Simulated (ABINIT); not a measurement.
C: geometry relaxation (part 1 of 3)

- system: C (P6₃/mmc, 4 atoms in the cell)
- method: Kohn-Sham DFT of a periodic cell, LDA, PseudoDojo NC SR LDA v0.4.1 standard, no spin polarisation (ABINIT 10.8.3)

The structure derives from an entry of the Crystallography Open Database.

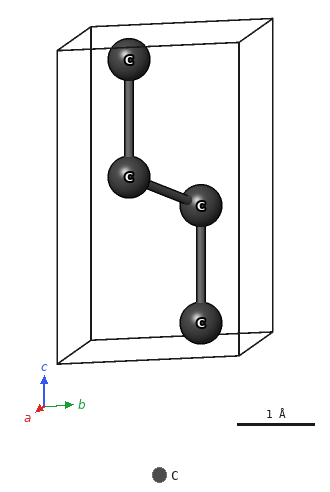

The starting structure (ball-and-stick view of the cell of the calculation, seen slightly off an axis).

**Key numbers**

| quantity | value |
| --- | --- |
| outcome | converged |
| space group (tolerance 0.01 Å) | P6₃/mmc (194) |
| electrons treated | 16 |
| free energy | −656.4785 eV |
| Fermi energy | 11.926 eV |
| gap on the k-point mesh | 3.07 eV |
| pressure | 0.00 GPa |
| final volume | 22.20 Å³ |
| largest force (length of the vector) at the end | under 0.001 eV/Å |
| final cell | a = 2.488 Å, b = 2.488 Å, c = 4.143 Å, α = 90.00°, β = 90.00°, γ = 120.00° |
| hardware | 1 thread of Arm Neoverse V2, 24 GiB of memory available, shared host |

**Input file**
```
pp_dirpath "./"
pseudos "C.upf"

acell 3*1.0 Angstrom
rprim
     2.5221000000     0.0000000000     0.0000000000
    -1.2610500000     2.1842026709     0.0000000000
     0.0000000000     0.0000000000     4.1186000000
ntypat 1
znucl 6
natom 4
typat 1 1 1 1
chkprim 0
chksymtnons 0
tolsym 1.0e-6
xred
            2/3            1/3   0.9375000000
            1/3            2/3   0.4375000000
            2/3            1/3   0.5625000000
            1/3            2/3   0.0625000000

ecut 41.0
ecutsm 0.5

kptopt 1
ngkpt 9 9 5
nshiftk 1
shiftk 0.0 0.0 0.0

ixc 7

nband 12
occopt 3
tsmear 0.00183747

nstep 80
tolvrs 1.0e-12

iomode 3
prteig 0
prtebands 0
prtwf 0
prtden 0

ionmov 2
optcell 2
ntime 50
tolmxf 2.0e-5
dilatmx 1.08
```

Launch command:
```bash
abinit run.abi > log 2>&1
```

**Log**
```
.Version 10.8.3 of ABINIT
 Symmetries : space group P6_3/m m c (#194); Bravais hP (primitive hexag.)
================================================================================
 Values of the parameters that define the memory need of the present run
     intxc =       0    ionmov =       2      iscf =       7    lmnmax =       4
     lnmax =       4     mgfft =      50  mpssoang =       2    mqgrid =    3001
     natom =       4  nloc_mem =       1    nspden =       1   nspinor =       1
    nsppol =       1      nsym =      24    n1xccc =    2501    ntypat =       1
    occopt =       3   xclevel =       1
       mpw =        2448          nfft =       45000          nkpt =          36
================================================================================
================================================================================

--------------------------------------------------------------------------------
------------- Echo of variables that govern the present computation ------------
--------------------------------------------------------------------------------
 -outvars: echo values of preprocessed input variables --------
            acell      1.8897261259E+00  1.8897261259E+00  1.8897261259E+00 Bohr
              amu      1.20110000E+01
          chkprim           0
      chksymtnons           0
          dilatmx      1.08000000E+00
             ecut      4.10000000E+01 Hartree
           ecutsm      5.00000000E-01 Hartree
           ionmov           2
              ixc           7
         kptrlatt        9    0    0      0    9    0      0    0    5
          kptrlen      3.89151301E+01
            natom           4
            nband          12
            ngfft          30      30      50
             nkpt          36
            nstep          80
             nsym          24
            ntime          50
           ntypat           1
           occopt           3
          optcell           2
           prtden           0
        prtebands           0
           prteig           0
            prtwf           0
            rprim      2.5221000000E+00  0.0000000000E+00  0.0000000000E+00
                      -1.2610500000E+00  2.1842026709E+00  0.0000000000E+00
                       0.0000000000E+00  0.0000000000E+00  4.1186000000E+00
          spgroup         194
           tolmxf      2.00000000E-05
           tolsym      1.00000000E-06
           tolvrs      1.00000000E-12
           tsmear      1.83747000E-03 Hartree
            typat      1  1  1  1
           xangst      1.2610500000E+00  7.2806755697E-01  3.8611875000E+00
                      -2.4164494970E-17  1.4561351139E+00  1.8018875000E+00
                       1.2610500000E+00  7.2806755697E-01  2.3167125000E+00
                      -2.4164494970E-17  1.4561351139E+00  2.5741250000E-01
            xcart      2.3830391311E+00  1.3758482838E+00  7.2965868958E+00
                      -4.5664277465E-17  2.7516965677E+00  3.4050738847E+00
                       2.3830391311E+00  1.3758482838E+00  4.3779521375E+00
                      -4.5664277465E-17  2.7516965677E+00  4.8643912639E-01
             xred      6.6666666667E-01  3.3333333333E-01  9.3750000000E-01
                       3.3333333333E-01  6.6666666667E-01  4.3750000000E-01
                       6.6666666667E-01  3.3333333333E-01  5.6250000000E-01
                       3.3333333333E-01  6.6666666667E-01  6.2500000000E-02
            znucl        6.00000

================================================================================

 chkinp: Checking input parameters for consistency.

================================================================================
== DATASET  1 ==================================================================

--- !DatasetInfo
iteration_state: {dtset: 1, }
dimensions: {natom: 4, nkpt: 36, mband: 12, nsppol: 1, nspinor: 1, nspden: 1, mpw: 2448, }
cutoff_energies: {ecut:  41.0, pawecutdg:  -1.0, }
electrons: {nelect:   1.60000000E+01, charge:   0.00000000E+00, occopt:   3.00000000E+00, tsmear:   1.83747000E-03, }
meta: {optdriver: 0, ionmov: 2, optcell: 2, iscf: 7, paral_kgb: 0, }
...

 Exchange-correlation functional for the present dataset will be:
  LDA: Perdew-Wang 92 LSD fit to Ceperley-Alder data - ixc=7
  J.P.Perdew and Y.Wang, PRB 45, 13244 (1992)

 Real(R)+Recip(G) space primitive vectors, cartesian coordinates (Bohr,Bohr^-1):
 R(1)=  4.7660783  0.0000000  0.0000000  G(1)=  0.2098161  0.1211374  0.0000000
 R(2)= -2.3830391  4.1275449  0.0000000  G(2)=  0.0000000  0.2422748  0.0000000
 R(3)=  0.0000000  0.0000000  7.7830260  G(3)=  0.0000000  0.0000000  0.1284847
 Unit cell volume ucvol=  1.5310926E+02 bohr^3
 Angles (23,13,12)=  9.00000000E+01  9.00000000E+01  1.20000000E+02 degrees

 getcut: wavevector=  0.0000  0.0000  0.0000  ngfft=  30  30  50
         ecut(hartree)=     47.822   => boxcut(ratio)=   2.02349

--- Pseudopotential description ------------------------------------------------
- pspini: atom type   1  psp file is ./C.upf
   6.00000   4.00000  180309                  znucl, zion, pspdat
12 -1012 1 -1 1234                            pspcod,pspxc,lmax,lloc,mmax
     nproj     2     2

   2.78465922E+02                                ecore*ucvol(ha*bohr**3)
--------------------------------------------------------------------------------

================================================================================

=== [ionmov= 2] Broyden-Fletcher-Goldfarb-Shanno method (forces)
================================================================================

--- Iteration: ( 1/50) Internal Cycle: (1/1)
--------------------------------------------------------------------------------

---SELF-CONSISTENT-FIELD CONVERGENCE--------------------------------------------

--- !BeginCycle
iteration_state: {dtset: 1, itime: 1, icycle: 1, }
solver: {iscf: 7, nstep: 80, nline: 4, wfoptalg: 0, }
tolerances: {tolvrs: 1.00E-12, }
...

     iter   Etot(hartree)      deltaE(h)  residm     vres2
 ETOT  1  -24.089789630776    -2.409E+01 9.996E-02 1.277E+02
 ETOT  2  -24.123669514796    -3.388E-02 8.445E-03 5.382E-01
 ETOT  3  -24.123732780532    -6.327E-05 6.205E-03 1.944E-02
 ETOT  4  -24.123734099609    -1.319E-06 5.515E-03 6.437E-05
 ETOT  5  -24.123734103242    -3.633E-09 5.975E-03 1.114E-07
 ETOT  6  -24.123734103257    -1.496E-11 9.888E-04 6.337E-10
 ETOT  7  -24.123734103258    -1.492E-13 8.157E-04 1.430E-12
 ETOT  8  -24.123734103257     4.938E-13 2.987E-04 8.832E-15

 At SCF step    8       vres2   =  8.83E-15 < tolvrs=  1.00E-12 =>converged.

 Cartesian components of stress tensor (hartree/bohr^3)
  sigma(1 1)=  6.05406453E-04  sigma(3 2)=  0.00000000E+00
  sigma(2 2)=  6.05406453E-04  sigma(3 1)=  0.00000000E+00
  sigma(3 3)= -2.51507479E-04  sigma(2 1)=  0.00000000E+00

--- !ResultsGS
iteration_state: {dtset: 1, itime: 1, icycle: 1, }
comment   : Summary of ground state results
lattice_vectors:
- [  4.7660783,   0.0000000,   0.0000000, ]
- [ -2.3830391,   4.1275449,   0.0000000, ]
- [  0.0000000,   0.0000000,   7.7830260, ]
lattice_lengths: [   4.76608,    4.76608,    7.78303, ]
lattice_angles: [ 90.000,  90.000, 120.000, ] # degrees, (23, 13, 12)
lattice_volume:   1.5310926E+02
convergence: {deltae:  4.938E-13, res2:  8.832E-15, residm:  2.987E-04, diffor: null, }
etotal    :  -2.41237341E+01
entropy   :   0.00000000E+00
fermie    :   4.37351832E-01
cartesian_stress_tensor: # hartree/bohr^3
- [  6.05406453E-04,   0.00000000E+00,   0.00000000E+00, ]
- [  0.00000000E+00,   6.05406453E-04,   0.00000000E+00, ]
- [  0.00000000E+00,   0.00000000E+00,  -2.51507479E-04, ]
pressure_GPa:  -9.4079E+00
xred      :
- [  6.6667E-01,   3.3333E-01,   9.3750E-01,  C]
- [  3.3333E-01,   6.6667E-01,   4.3750E-01,  C]
- [  6.6667E-01,   3.3333E-01,   5.6250E-01,  C]
- [  3.3333E-01,   6.6667E-01,   6.2500E-02,  C]
cartesian_forces: # hartree/bohr
- [ -2.82480173E-29,  -8.15450019E-29,  -7.91997410E-04, ]
- [ -2.82480173E-29,   1.14163003E-28,  -7.91997410E-04, ]
- [  2.82480173E-29,   1.46781003E-28,   7.91997410E-04, ]
- [  2.82480173E-29,  -1.79399004E-28,   7.91997410E-04, ]
force_length_stats: {min:   7.91997410E-04, max:   7.91997410E-04, mean:   7.91997410E-04, }
...

 Integrated electronic density in atomic spheres:
 ------------------------------------------------
 Atom  Sphere_radius  Integrated_density
    1        2.00000          4.69414265
    2        2.00000          4.69414265
    3        2.00000          4.69414265
    4        2.00000          4.69414265

---OUTPUT-----------------------------------------------------------------------

 Cartesian coordinates (xcart) [bohr]
  2.38303913107601E+00  1.37584828382576E+00  7.29658689577855E+00
 -4.56642774648105E-17  2.75169656765153E+00  3.40507388469666E+00
  2.38303913107601E+00  1.37584828382576E+00  4.37795213746713E+00
 -4.56642774648105E-17  2.75169656765153E+00  4.86439126385237E-01
 Reduced coordinates (xred)
  6.66666666666667E-01  3.33333333333333E-01  9.37500000000000E-01
  3.33333333333333E-01  6.66666666666667E-01  4.37500000000000E-01
  6.66666666666667E-01  3.33333333333333E-01  5.62500000000000E-01
  3.33333333333333E-01  6.66666666666667E-01  6.25000000000000E-02
 Cartesian forces (fcart) [Ha/bohr]; max,rms= 7.91997E-04 4.57260E-04 (free atoms)
 -2.82480172906202E-29 -8.15450019334939E-29 -7.91997409546871E-04
 -2.82480172906202E-29  1.14163002706892E-28 -7.91997409546871E-04
  2.82480172906202E-29  1.46781003480289E-28  7.91997409546871E-04
  2.82480172906202E-29 -1.79399004253687E-28  7.91997409546871E-04
 Gradient of E wrt nuclear positions in reduced coordinates (gred)
  1.34632261157719E-28  2.69264522315439E-28  6.16413644798961E-03
  1.34632261157719E-28 -5.38529044630877E-28  6.16413644798961E-03
 -1.34632261157719E-28 -5.38529044630877E-28 -6.16413644798961E-03
 -1.34632261157719E-28  8.07793566946316E-28 -6.16413644798961E-03
 Scale of Primitive Cell (acell) [bohr]
  1.88972612590778E+00  1.88972612590778E+00  1.88972612590778E+00
 Real space primitive translations (rprimd) [bohr]
  4.76607826215202E+00  0.00000000000000E+00  0.00000000000000E+00
 -2.38303913107601E+00  4.12754485147729E+00  0.00000000000000E+00
  0.00000000000000E+00  0.00000000000000E+00  7.78302602216379E+00
 Unitary Cell Volume (ucvol) [Bohr^3]=  1.53109258465712E+02
 Angles (23,13,12)= [degrees]
  9.00000000000000E+01  9.00000000000000E+01  1.19999999999827E+02
 Lengths [Bohr]
  4.76607826215202E+00  4.76607826217700E+00  7.78302602216379E+00
 Stress tensor in cartesian coordinates (strten) [Ha/bohr^3]
  6.05406453328914E-04  0.00000000000000E+00  0.00000000000000E+00
  0.00000000000000E+00  6.05406453154390E-04  0.00000000000000E+00
  0.00000000000000E+00  0.00000000000000E+00 -2.51507479255352E-04
 Total energy (etotal) [Ha]= -2.41237341032571E+01

--- Iteration: ( 2/50) Internal Cycle: (1/1)
--------------------------------------------------------------------------------

---SELF-CONSISTENT-FIELD CONVERGENCE--------------------------------------------

--- !BeginCycle
iteration_state: {dtset: 1, itime: 2, icycle: 1, }
solver: {iscf: 7, nstep: 80, nline: 4, wfoptalg: 0, }
tolerances: {tolvrs: 1.00E-12, }
...

     iter   Etot(hartree)      deltaE(h)  residm     vres2
 ETOT  1  -24.124277776214    -2.412E+01 8.268E-03 5.659E+00
 ETOT  2  -24.124974471973    -6.967E-04 9.089E-04 2.539E-02
 ETOT  3  -24.124977341569    -2.870E-06 7.340E-04 9.115E-04
 ETOT  4  -24.124977409159    -6.759E-08 7.504E-04 2.184E-06
 ETOT  5  -24.124977409276    -1.175E-10 3.276E-04 1.003E-08
 ETOT  6  -24.124977409277    -8.775E-13 5.124E-04 9.691E-11
 ETOT  7  -24.124977409277     7.816E-14 1.411E-04 4.305E-13

 At SCF step    7       vres2   =  4.30E-13 < tolvrs=  1.00E-12 =>converged.

 Cartesian components of stress tensor (hartree/bohr^3)
  sigma(1 1)= -2.16370872E-04  sigma(3 2)=  0.00000000E+00
  sigma(2 2)= -2.16370872E-04  sigma(3 1)=  0.00000000E+00
  sigma(3 3)=  7.55573722E-05  sigma(2 1)=  0.00000000E+00

--- !ResultsGS
iteration_state: {dtset: 1, itime: 2, icycle: 1, }
comment   : Summary of ground state results
lattice_vectors:
- [  4.6795158,   0.0000000,   0.0000000, ]
- [ -2.3397579,   4.0525796,   0.0000000, ]
- [  0.0000000,   0.0000000,   7.8417507, ]
lattice_lengths: [   4.67952,    4.67952,    7.84175, ]
lattice_angles: [ 90.000,  90.000, 120.000, ] # degrees, (23, 13, 12)
lattice_volume:   1.4871183E+02
convergence: {deltae:  7.816E-14, res2:  4.305E-13, residm:  1.411E-04, diffor: null, }
etotal    :  -2.41249774E+01
entropy   :   0.00000000E+00
fermie    :   4.46451358E-01
cartesian_stress_tensor: # hartree/bohr^3
- [ -2.16370872E-04,   0.00000000E+00,   0.00000000E+00, ]
- [  0.00000000E+00,  -2.16370872E-04,   0.00000000E+00, ]
- [  0.00000000E+00,   0.00000000E+00,   7.55573722E-05, ]
pressure_GPa:   3.5029E+00
xred      :
- [  6.6667E-01,   3.3333E-01,   9.3740E-01,  C]
- [  3.3333E-01,   6.6667E-01,   4.3740E-01,  C]
- [  6.6667E-01,   3.3333E-01,   5.6260E-01,  C]
- [  3.3333E-01,   6.6667E-01,   6.2602E-02,  C]
cartesian_forces: # hartree/bohr
- [ -7.19263841E-29,  -7.47480910E-29,  -1.90477296E-03, ]
- [ -7.19263841E-29,  -1.41190839E-28,  -1.90477296E-03, ]
- [  4.31558305E-29,   1.91022899E-28,   1.90477296E-03, ]
- [  1.00696938E-28,   2.49160303E-29,   1.90477296E-03, ]
force_length_stats: {min:   1.90477296E-03, max:   1.90477296E-03, mean:   1.90477296E-03, }
...

 Integrated electronic density in atomic spheres:
 ------------------------------------------------
 Atom  Sphere_radius  Integrated_density
    1        2.00000          4.77664191
    2        2.00000          4.77664191
    3        2.00000          4.77664191
    4        2.00000          4.77664191
```
